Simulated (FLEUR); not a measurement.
# Energy of YSi2 along an even scaling of the cell

System: YSi2 (P6/mmm, 3 atoms in the cell).
Method: Kohn-Sham DFT of a periodic cell, PBE, all-electron, no spin polarisation (FLEUR MaX-R8.1 (later development tree)).

The 7 runs differ only in the geometry, by an even scaling of the cell at fixed fractional positions. The structure derives from an entry of the Crystallography Open Database.

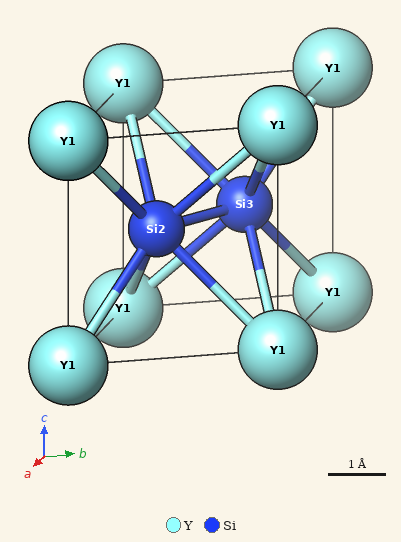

Figure 1. The structure of run 4 (ball-and-stick view of the cell of the calculation, seen slightly off an axis; atoms are numbered from 1 in the order of the input).

### Input of run 4
```
<?xml version="1.0" encoding="UTF-8" standalone="no"?>
<fleurInput fleurInputVersion="0.39">
   <comment>
      YSi2                                                                                                
   </comment>
   <calculationSetup>
      <cutoffs Kmax="5.19" Gmax="16.1" GmaxXC="16.1" numbands="0"/>
      <scfLoop itmax="60" minDistance="0.00001" maxIterBroyd="15" imix="Anderson" alpha="0.05" precondParam="0.0" spinf="2.0" sdNocoIR="T"/>
      <coreElectrons ctail="T" frcor="F" kcrel="0" coretail_lmax="0"/>
      <xcFunctional name="pbe" relativisticCorrections="F"/>
      <magnetism jspins="1"/>
      <soc l_soc="F" theta="0.0" phi="0.0" spav="F"/>
      <expertModes spex="0" secvar="F"/>
      <geometryOptimization l_f="T" forcealpha="1.0" forcemix="BFGS" epsdisp="0.0005" epsforce="0.0002"/>
      <ldaU l_linMix="F" mixParam="0.05" spinf="1.0"/>
   </calculationSetup>
   <cell>
      <bzIntegration valenceElectrons="35.0" mode="hist" fermiSmearingEnergy="0.00183747">
         <kPointListSelection listName="default-1"/>
         <!-- k-points included here -->
         <xi:include xmlns:xi="http://www.w3.org/2001/XInclude" href="kpts.xml"> </xi:include>
      </bzIntegration>
      <!-- symmetry operations included here -->
      <xi:include xmlns:xi="http://www.w3.org/2001/XInclude" href="sym.xml"> </xi:include>
      <bulkLattice scale="1.0">
         <bravaisMatrix>
            <row-1>    7.2754455797099995     0.0000000000000000     0.0000000000000000</row-1>
            <row-2>   -3.6377227898549997     6.3007206959365858     0.0000000000000000</row-2>
            <row-3>    0.0000000000000000     0.0000000000000000     7.8234661558439988</row-3>
         </bravaisMatrix>
      </bulkLattice>
   </cell>
   <atomSpecies>
      <species name="Yttrium (Y)" element="Y" atomicNumber="39">
         <mtSphere radius="2.66" gridPoints="879" logIncrement="0.014"/>
         <atomicCutoffs lmax="11" lnonsphr="8"/>
         <electronConfig flipSpins="F">
            <coreConfig>(1s1/2) (2s1/2) (2p1/2) (2p3/2) (3s1/2) (3p1/2) (3p3/2) (3d3/2) (3d5/2)</coreConfig>
            <valenceConfig>(4s1/2) (4p1/2) (4p3/2) (5s1/2) (4d3/2) (4d5/2)</valenceConfig>
            <stateOccupation state="(4d3/2)" spinUp="0.200000" spinDown="0.200000"/>
            <stateOccupation state="(4d5/2)" spinUp="0.300000" spinDown="0.300000"/>
         </electronConfig>
         <energyParameters s="5" p="5" d="4" f="4"/>
         <lo type="SCLO" l="0" n="4" eDeriv="0"/>
         <lo type="SCLO" l="1" n="4" eDeriv="0"/>
         <lo type="SCLO" l="1" n="4" eDeriv="1"/>
         <lo type="SCLO" l="2" n="4" eDeriv="2"/>
         <lo type="SCLO" l="3" n="4" eDeriv="2"/>
      </species>
      <species name="Silicon (Si)" element="Si" atomicNumber="14">
         <mtSphere radius="1.89" gridPoints="645" logIncrement="0.018"/>
         <atomicCutoffs lmax="8" lnonsphr="6"/>
         <electronConfig flipSpins="F">
            <coreConfig>(1s1/2)</coreConfig>
            <valenceConfig>(2s1/2) (2p1/2) (2p3/2) (3s1/2) (3p1/2) (3p3/2)</valenceConfig>
            <stateOccupation state="(3p1/2)" spinUp="0.333333" spinDown="0.333333"/>
            <stateOccupation state="(3p3/2)" spinUp="0.666667" spinDown="0.666667"/>
         </electronConfig>
         <energyParameters s="3" p="3" d="3" f="4"/>
         <lo type="SCLO" l="0" n="2" eDeriv="0"/>
         <lo type="SCLO" l="1" n="2" eDeriv="0"/>
         <lo type="SCLO" l="2" n="3" eDeriv="2"/>
         <lo type="SCLO" l="3" n="4" eDeriv="2"/>
      </species>
   </atomSpecies>
   <atomGroups>
      <atomGroup species="Yttrium (Y)">
         <relPos label="                   1">.0000000000 .0000000000 .0000000000</relPos>
         <force calculate="T" relaxXYZ="TTT"/>
      </atomGroup>
      <atomGroup species="Silicon (Si)">
         <relPos label="                   2">-1.000/3.000 1.000/3.000 1.000/2.000</relPos>
         <relPos label="                   3">1.000/3.000 -1.000/3.000 1.000/2.000</relPos>
         <force calculate="T" relaxXYZ="TTT"/>
      </atomGroup>
   </atomGroups>
   <output dos="F" band="F" slice="F">
      <checks vchk="F" cdinf="F"/>
      <bandDOS minEnergy="-.5*Htr" maxEnergy="0.5*Htr" sigma="0.015" storeEVData="T"/>
      <vacuumDOS vacdos="F" integ="F" star="F" nstars="0" locx1="0.0" locy1="0.0" locx2="0.0" locy2="0.0" nstm="0" tworkf="0.0"/>
      <unfoldingBand unfoldBand="F" supercellX="1" supercellY="1" supercellZ="1"/>
      <plotting iplot="0" polar="F">
         <plot TwoD="T" vec1="  1.0  0.0  0.0" vec2="  0.0  1.0  0.0" vec3="  0.0  0.0  1.0" zero="  0.0  0.0  0.0" file="plot"/>
      </plotting>
      <chargeDensitySlicing numkpt="0" minEigenval="0.0" maxEigenval="0.0" nnne="0" pallst="F"/>
      <specialOutput eonly="F"/>
      <moessbauerParams electricFieldGradient="T" isomerShift="T" coreHyperfine="T" valenceHyperfine="T"/>
      <magneticCircularDichroism mcd="F" energyLo="-10.0" energyUp="0.0"/>
   </output>
  <!-- We include the file relax.xml here to enable relaxations (see documentation) -->
  <xi:include xmlns:xi="http://www.w3.org/2001/XInclude" href="relax.xml"> <xi:fallback/> </xi:include>
</fleurInput>
```

Command:
```bash
inpgen -f crystal.txt -profile fastHighL; fleur_MPI
```

Run 2 has the same physical settings and fractional positions; its lattice vectors (Å) are:
```
   3.797967    0.000000    0.000000
  -1.898983    3.289136    0.000000
   0.000000    0.000000    4.084047
```

### Results, with one run withheld

| run | volume per atom (Å³) | free energy per atom, from the lowest run given (meV) |
| --- | --- | --- |
| 1 | 16.652 | 147.39 |
| 2 | 17.006 | ? |
| 3 | 17.360 | 72.87 |
| 4 | 17.715 | 46.18 |
| 5 | 18.069 | 25.51 |
| 6 | 18.423 | 10.26 |
| 7 | 18.777 | 0.00 |

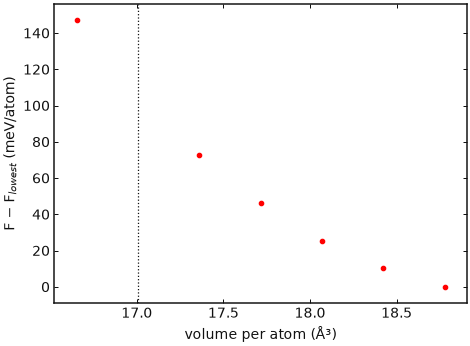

Figure 2. Free energy per atom of the runs given; the dotted line marks run 2.

What should run 2 give?

A cubic polynomial in V^(−2/3) (the Birch–Murnaghan form), fitted to the 6 runs given, misses them by at most 0.05 meV per atom. With x = V^(−2/3) − 0.14663 Å⁻², it reads F = 40.023 + 11297 x + 6.8204e+05 x² + 2.0072e+06 x³ (meV per atom). At run 2 it gives 106.37 meV per atom, and the run itself gives 106.35. The fit has no minimum inside this range.

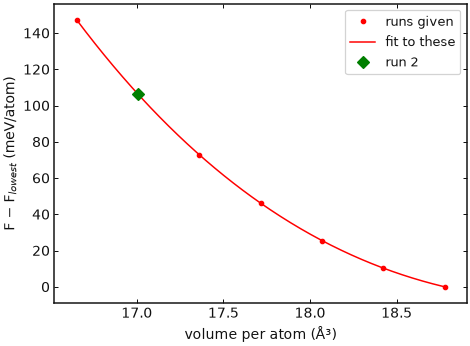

Figure 3. The fit and the withheld run.

### Output (run 2)
```
Welcome to FLEUR        (www.flapw.de)
      MaX-Release 8.1          (www.max-centre.eu)

 ========== k-point set info ==========
 Selected k-point list: default-1
 k-point list type: mesh
 8 x 8 x 7
 Number of k points: 40

 ------------Calculation Setup---------------------------
 Number of MPI-tasks      :            1
 Number of PE/node        :            1
 Number of OMP-threads    :            1
 Most efficient MPI parallelization for:
           1           2           4           5           8          10          20          40
 Additional eigenvalue parallelization possible
 Number of basis functions:          929
 Approximate size of matrices (H+S) per k-point:         0.013 GB
 --------------------------------------------------------

 Iteration:     1   Distance:       6.51283297 me/bohr^3

 Iteration:     2   Distance:       5.99156310 me/bohr^3

 Iteration:     3   Distance:       2.82168703 me/bohr^3

 Iteration:     4   Distance:       1.76496746 me/bohr^3

 Iteration:     5   Distance:       0.49297169 me/bohr^3

 Iteration:     6   Distance:       0.12851934 me/bohr^3

 Iteration:     7   Distance:       0.08639012 me/bohr^3

 Iteration:     8   Distance:       0.02130700 me/bohr^3

 Iteration:     9   Distance:       0.01839795 me/bohr^3

 Iteration:    10   Distance:       0.00168265 me/bohr^3

 Iteration:    11   Distance:       0.00045380 me/bohr^3

 Iteration:    12   Distance:       0.00033546 me/bohr^3

 Iteration:    13   Distance:       0.00004855 me/bohr^3

 Iteration:    14   Distance:       0.00004655 me/bohr^3

 Iteration:    15   Distance:       0.00001303 me/bohr^3

 Iteration:    16   Distance:       0.00001190 me/bohr^3

 Iteration:    17   Distance:       0.00000314 me/bohr^3

 ********************************************************************
 Run finished successfully
 Stop message:
   all done
 ********************************************************************
```

Wall times with 3 atoms in the input: PBE equation of state (6 runs), 3.1 to 3.6 min each; PBE single point, 4.5 min. They ran on one thread of Arm Neoverse V1. The times give a sense of scale, and aren't a controlled comparison. The hosts were shared with other jobs, which can slow a run.
